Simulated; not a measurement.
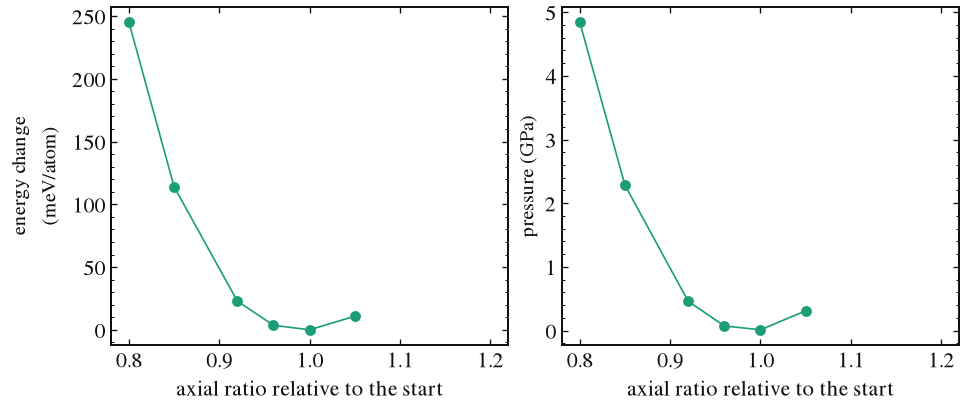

The figure shows the energy change and pressure against relative axial ratio for Sn, space group I4_1/amd (No. 141).

Structure:
```yaml
crystal:
  lattice:
    - [-2.90990, 2.90990, 1.58699]
    - [2.90990, -2.90990, 1.58699]
    - [2.90990, 2.90990, -1.58699]
  atoms:
    - { symbol: Sn, position: [0.75000, 0.25000, 0.50000] }
    - { symbol: Sn, position: [0.00000, 0.00000, 0.00000] }
```

Method: deformation of a crystal at fixed volume, lengths along the axis scaled against those across it, fractional coordinates fixed, by plane-wave density functional theory with PAW datasets, free energies less that of the undisturbed cell, pressure positive in compression; scalar-relativistic. Level: PBEsol, no spin polarisation.

wave cutoff 420 eV; k mesh 24×24×24; occupations Gaussian; smearing width 0.15 eV; k shift (0, 0, 0) (mesh steps); start relaxed; path tetragonal; axis direction (0, 0, 1) (Cartesian unit vector).

The points at relative axial ratio 1.10 and 1.20 are left out of the plot. What values does the calculation give there?

```csv
axial ratio relative to the start,energy change (meV/atom),pressure (GPa)
1.10,33,0.863
1.20,100,2.561
```

Caveats: the atomic fractions, and in a volume scan the shape, are frozen while scaling, which makes layered, chain and framework solids too stiff.

Time and hardware: 8 of the runs behind this (PBEsol single point; inputs of 2 atoms) took 46 to 91 s of wall time each (median 67 s), on one thread of Intel Xeon at 2.7 GHz. Launch command: `dft run input.yaml --threads 1 --pin off --max-ram 2560MiB --backend cpu --events-out ev --progress --plain --runs-dir out`. The hosts were shared, so the times are rough. The program was a development build.
